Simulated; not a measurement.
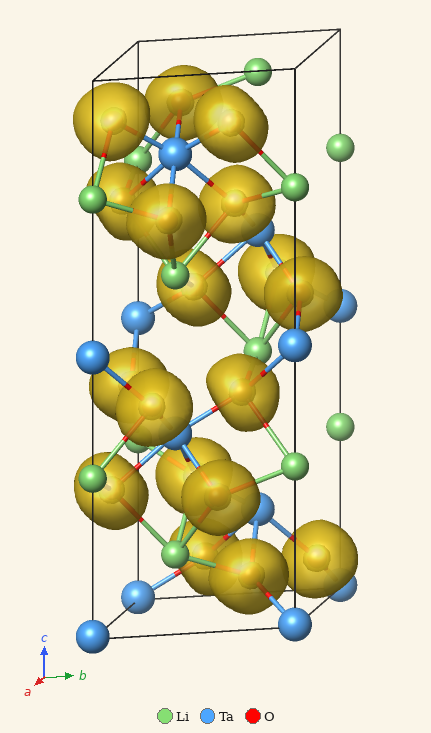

Figure 1: LiTaO3. Isosurface of the ELF at 0.65 (yellow), seen slightly off an axis. Core shells and regions of very low density are left out. Sticks mark near contacts.

Space group R3c.

Method: DFT PBEsol, scalar-relativistic, plane waves, PAW.

Core electrons are frozen (PAW), and the valence fields are smoothed inside the atomic spheres.

**Identify the bonds, lone pairs and shells in this picture.**

At this value the surface marks out 18 regions wrapped around O (the valence shell of each), counted in one cell of 30 atoms. Regions shared between cells count once. Profiles from the grid: Ta–O (1.92 Å): the ELF peaks at about 0.80 in the valence shell of O, 0.6 Å from its nucleus, and drops to about 0.25 between the two atoms: no shared electron pair shows on this line. Li–O (2.04 Å): the ELF peaks at about 0.85 in the valence shell of O, 0.6 Å from its nucleus, and falls to about 0.05 next to Li; a closed-shell, largely ionic contact.

Run time: the PBEsol single point behind this (10 atoms in its input) needed 8.2 s (wall time) on 2 threads of Arm Neoverse V2, with a peak memory of 0.42 GiB. The host was shared, and the program was a development build.
